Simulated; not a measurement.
# SiO2: a test of stability by relaxation

This session takes SiO2 and sets out to relax the cell and break the symmetry and see whether a relaxation comes back.

Program: an electronic-structure code. Level of theory: DFT r2SCAN, scalar-relativistic, plane waves, PAW. These are calculated values, not measurements.

### 1 The structure to begin with

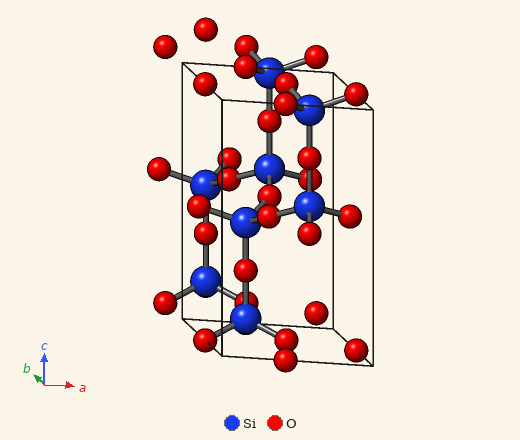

Start, viewed slightly off an axis; silicon blue, oxygen red. 1×2×1 cells are drawn. Atoms on the faces are drawn again on the opposite ones.

As a file:

```cif
data_structure
_symmetry_space_group_name_H-M 'P6_322'
_symmetry_Int_Tables_number 182
_cell_length_a 5.0691
_cell_length_b 5.0691
_cell_length_c 8.5585
_cell_angle_alpha 90.000
_cell_angle_beta 90.000
_cell_angle_gamma 120.000
_cell_volume 190.45
loop_
_atom_site_label
_atom_site_type_symbol
_atom_site_symmetry_multiplicity
_atom_site_Wyckoff_symbol
_atom_site_fract_x
_atom_site_fract_y
_atom_site_fract_z
_atom_site_occupancy
Si1 Si 4 f 0.66667 0.33333 0.93713 1
O1 O 6 g 0.00000 0.42126 0.00000 1
O2 O 2 c 0.66667 0.33333 0.75000 1
```

Source of the structure: the Materials Project (structure only).

### 2 Probe: one point at the start

Contents of input.yaml:

```yaml
crystal:
  lattice:
    - [5.0690738885, 0.0, 0.0]
    - [-2.5345369442, 4.3899467611, 0.0]
    - [0.0, 0.0, 8.55848854]
  atoms:
    - { symbol: Si, position: [0.66666667, 0.33333333, 0.9371258] }
    - { symbol: Si, position: [0.66666667, 0.33333333, 0.5628742] }
    - { symbol: Si, position: [0.33333333, 0.66666667, 0.0628742] }
    - { symbol: Si, position: [0.33333333, 0.66666667, 0.4371258] }
    - { symbol: O, position: [0.0, 0.42125874, 0.0] }
    - { symbol: O, position: [0.42125874, 0.42125874, 0.5] }
    - { symbol: O, position: [0.57874126, 0.0, 0.5] }
    - { symbol: O, position: [0.57874126, 0.57874126, 0.0] }
    - { symbol: O, position: [0.0, 0.57874126, 0.5] }
    - { symbol: O, position: [0.66666667, 0.33333333, 0.75] }
    - { symbol: O, position: [0.33333333, 0.66666667, 0.25] }
    - { symbol: O, position: [0.42125874, 0.0, 0.0] }
basis:
  ecutwfc: 500
kpoints:
  mp_grid: { grid: [6, 6, 2] }
hamiltonian:
  xc: r2scan
scf:
  occupations: { method: gaussian, width: 0.1 }
output:
  forces: true
  stress: true
  eigenvalues: true
```

Started as:

```console
> dft run input.yaml --threads 2 --pin off --max-ram 5120MiB --backend cpu --events-out ev --progress --plain --runs-dir out
```

What it wrote (excerpt; [...] marks lines left out):

```text
Warning: RAYON_NUM_THREADS=2 ignored (pool sized by the plan → 2); use --threads N
[...]
Pseudopotentials: kind: paw
Pseudopotential: Si, paw, valence charge 4, recommended cutoff 500 eV (meta_gga), Si.paw
Pseudopotential: O, paw, valence charge 6, recommended cutoff 500 eV (meta_gga), O.paw
Functional definition: r2SCAN
[...]
Crystal: 12 atoms, lattice volume = 190.452 Å³
Basis set: ecut = 500 eV, 4843 PW (Γ), exchange–correlation on 160×160×256 points (64 copies of the dense FFT grid, shifted against one another)
Bands: 44, of which v1, the nominal top of the filled ones, is band 32 counted from 1 (31 counted from 0)
Symmetry: 12 space group operations
[...]
E sigma→0 (E₀):  -7120.229528 eV
Fermi energy:    3.258779 eV
[...]
--- Forces (eV/Å), atoms counted from 1 ---
  atom   1  Si    -0.00000000     0.00000000     0.01945409
  atom   2  Si    -0.00000000     0.00000000    -0.01945409
  atom   3  Si    -0.00000000    -0.00000000    -0.01945409
  atom   4  Si     0.00000000    -0.00000000     0.01945409
  atom   5  O      0.01562608    -0.02706516     0.00000000
  atom   6  O     -0.01562608    -0.02706516    -0.00000000
  atom   7  O      0.03125216    -0.00000000     0.00000000
  atom   8  O      0.01562608     0.02706516    -0.00000000
[...]
--- Stress (GPa, compression-positive) ---
        0.020629      -0.000000       0.000000
        0.000000       0.020629       0.000000
        0.000000       0.000000       0.123791
  P = ⅓ Tr σ = 0.0550 GPa (0.550 kbar)
--- Band table (eV; the first three rows and the last of 14) ---
[...]
```

Run time: 9.9 s. Hardware: 2 threads of Arm Neoverse V2, shared host; peak memory 0.81 GiB.

From the probe: pressure 0.1 GPa, largest force 0.03 eV/Å, gap on this mesh 6.20 eV. The gap decides the next run's mesh: 6×6×4 points and a smearing of 0.02 eV.

[end of part 1 of 4]
